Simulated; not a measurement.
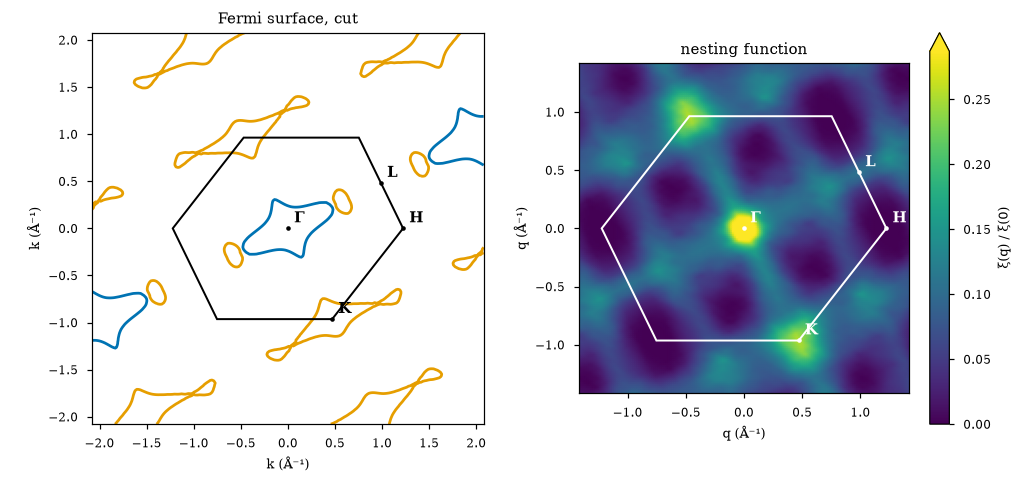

TePtSe in space group P3m1: a cut of the Fermi surface and the nesting function ξ(q) = Σ δ(ε_k) δ(ε_k+q) over all sheets (each δ a Gaussian as wide as the level changes between mesh points, at least 0.03 eV; heights depend on it), both in the plane through Γ, H and L.

All numbers here come from DFT PBE, scalar-relativistic, plane waves, PAW; levels and slopes on a dense k mesh at the converged density. No spin polarisation. Mesh 24×24×16, interpolated with the band slopes. The geometry was not relaxed. The cell comes from a database of computed structures, not from a measurement.

Where is the strongest nesting away from q = 0?

The highest maximum lies at K, at q = (−0.67, 0.33, 0.00) in units of the primitive reciprocal vectors. It reaches 0.26 of the value at q = 0, against a mean of 0.07. A peak of ξ alone doesn't prove an instability there.

Spin-orbit coupling is left out; with Te, Pt and Se it can split, shift or remove sheets. Necks and pockets thinner than about two mesh steps aren't resolved, so separate pockets may in truth be joined.

Timing: the run behind this (3 atoms in its input) took 1.8 min of wall time on one thread of Intel Xeon Platinum 8488C (Sapphire Rapids). The command was `dft run input.yaml --threads 1 --pin off --max-ram 3072MiB --backend cpu --events-out ev --progress --plain --runs-dir out`. The host was shared, and the program was a development build.
